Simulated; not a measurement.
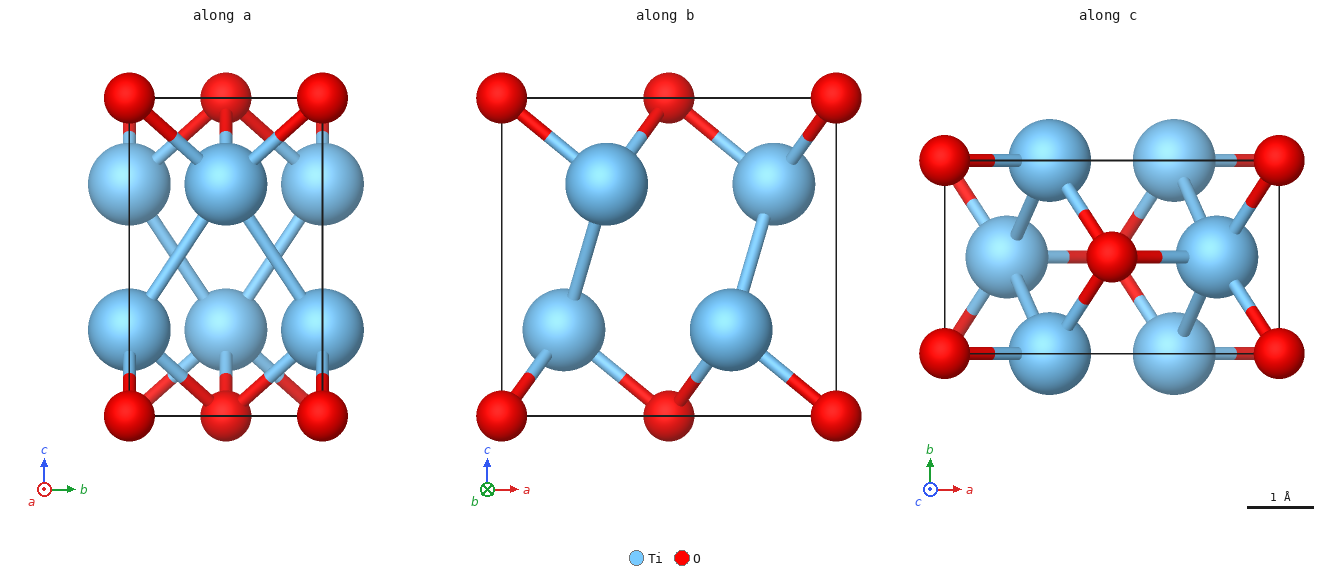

A ball-and-stick rendering, viewed along the a axis, along the b axis and along the c axis. The edges of the conventional unit cell are marked.

Lattice: a = 5.14 Å, b = 2.97 Å, c = 4.89 Å, α = 90.00°, β = 90.00°, γ = 90.00°.

Bond cut-offs: O–Ti up to 2.63 Å, Ti–Ti up to 2.94 Å (cut-off distances).

The composition is Ti₂O.

What lattice type does the structure have?

Answer. Base-centred monoclinic.

Name the space group.

Answer. C2/m (No. 12), with Ti on 4i and O on 2a.

The model was built from a structure as deposited in the Crystallography Open Database. The cell was then strained or its atoms displaced on purpose. It was run through an electronic-structure code as a DFT input.

Cost: the r2SCAN+U single point behind this (3 atoms in its input) took 32 s of wall time on 2 threads of Intel Xeon 6975P-C (Granite Rapids), with a peak memory of 1.6 GiB. The host was shared, and the program was a development build.
